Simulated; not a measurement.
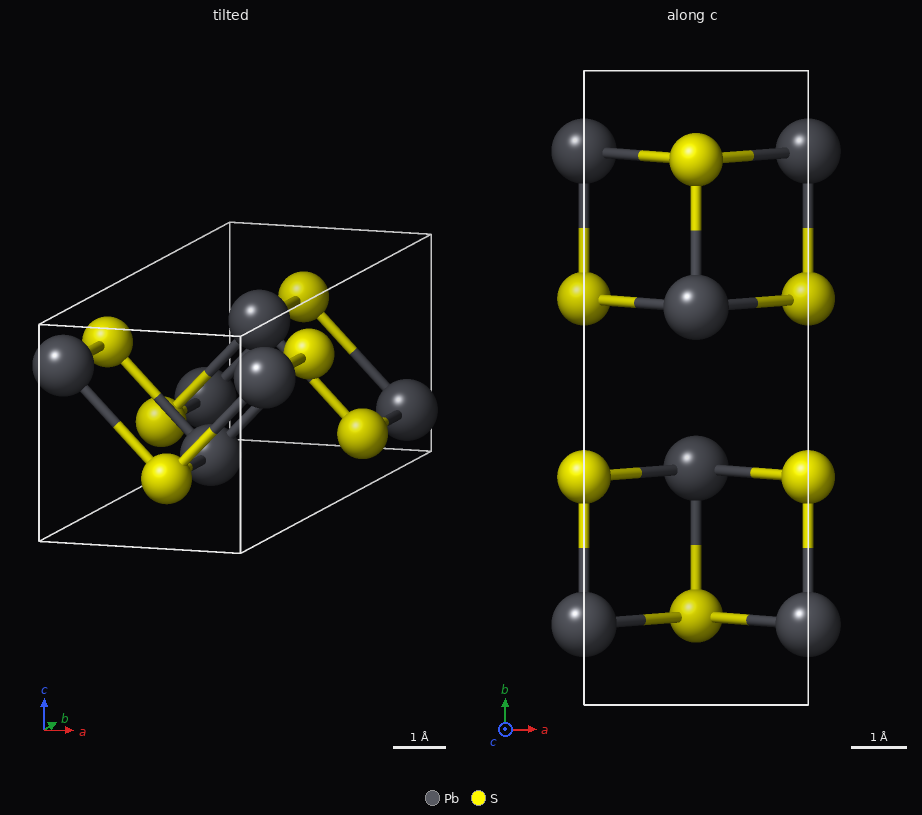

Shown here is a ball-and-stick view of the crystal, taken slightly off an axis and along the c axis. The box is the conventional unit cell; atoms on or close to its faces, edges and corners are drawn wherever they repeat. Cell: a = 4.11 Å, b = 11.63 Å, c = 4.27 Å, α = 90.00°, β = 90.00°, γ = 90.00°.

Origin of the cell: a structure listed in the Materials Project. Earlier steps of the study may have refined or changed the cell and positions. It was the input of a calculation with the program.

**What is this?**

Formula: PbS. The structure has Cmcm (No. 63) symmetry and a base-centred orthorhombic lattice. Content of the cell: 4 Pb, 4 S (Z = 4). The neighbours of Pb are five S in a distorted square pyramidal arrangement at about 2.7 to 3.0 Å. The neighbours of S are five Pb in a distorted square pyramidal arrangement at about 2.7 to 3.0 Å. The contacts within bonding distance build PbS layers parallel to (010).

Level of theory and settings: DFT PBE+D3(BJ), scalar-relativistic, plane waves, PAW, 420 eV cutoff, k-points about 0.25 Å⁻¹ apart, Gaussian smearing of 0.02 eV, no spin polarisation.

**What is the electronic character?**

A semiconductor at this level, with a gap of 1.06 eV, indirect.

**What charge does Bader's analysis assign to each element?**

Pb +0.96 e; S -0.96 e.

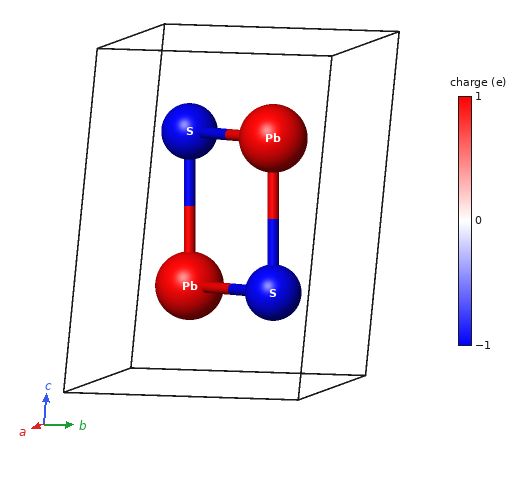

The atoms coloured by those charges. The run's cell of 4 atoms is drawn in a reduced setting, so axes and origin can differ from the first picture.

**Are forces and stress small enough to call this relaxed?**

Yes. All forces vanish to within 0.01 eV/Å. The pressure is 0.0 GPa, close to zero.

The PBE+D3(BJ) single point behind this (4 atoms in its input) needed 68 s of wall time on one thread of Arm Neoverse V2, with a peak memory of 0.62 GiB. Launch command: `dft run input.yaml --threads 1 --pin off --max-ram 2560MiB --backend cpu --events-out ev --progress --plain --runs-dir out`. The host was shared with other jobs. The program was a development build.
